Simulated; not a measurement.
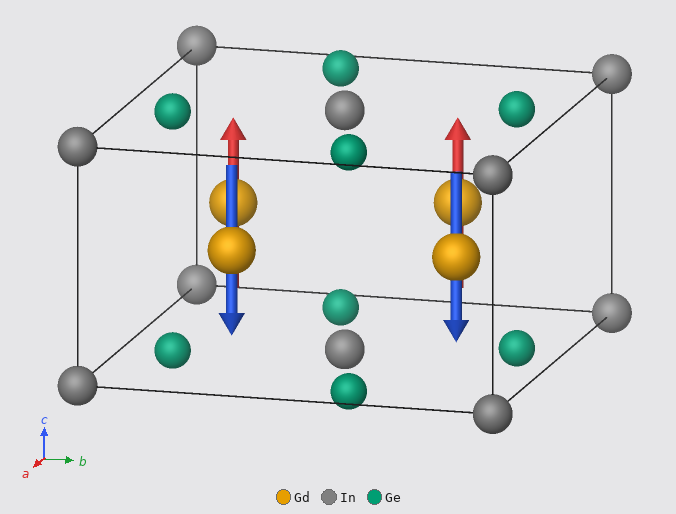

Drawn in the spheres-only manner and seen slightly off an axis. One simulation cell is framed, with atoms on its boundary repeated. Arrows are the site magnetic moments above 0.25 μB; longer means larger, and red and blue are up and down (without spin-orbit coupling the axis itself is arbitrary).

This is the state reached for Gd2InGe2. All computed values are from the program, DFT r2SCAN, scalar-relativistic, plane waves, PAW. Settings: a cutoff energy of 500 eV, a 4×4×6 grid in reciprocal space, Gaussian smearing of 0.05 eV, collinear spins.

What do the arrows say about the order?

Answer. Antiferromagnetic (within this cell). Site moments: 2 Gd +7.1 μB and 2 Gd −7.1 μB. The net spin moment of the whole cell is 0.0 μB.

Its origin is a measured structure from the Crystallography Open Database. The cell was then strained or its atoms displaced on purpose. It was run through an electronic-structure code as a DFT input.

At this level of theory the cell isn't at rest (force components up to 0.9 eV/Å), so its distances can differ from those at equilibrium, the more so the softer the solid, and its magnetic state may change on relaxation.

The r2SCAN single point behind this (10 atoms in its input) took 82 s of wall time on 4 threads of AMD EPYC 9R45 (Zen 5), with a peak memory of 3.1 GiB. Launch command: `dft run input.yaml --threads 4 --pin off --max-ram 8192MiB --backend cpu --events-out ev --progress --plain --runs-dir out`. The host was shared, and the program was a development build.
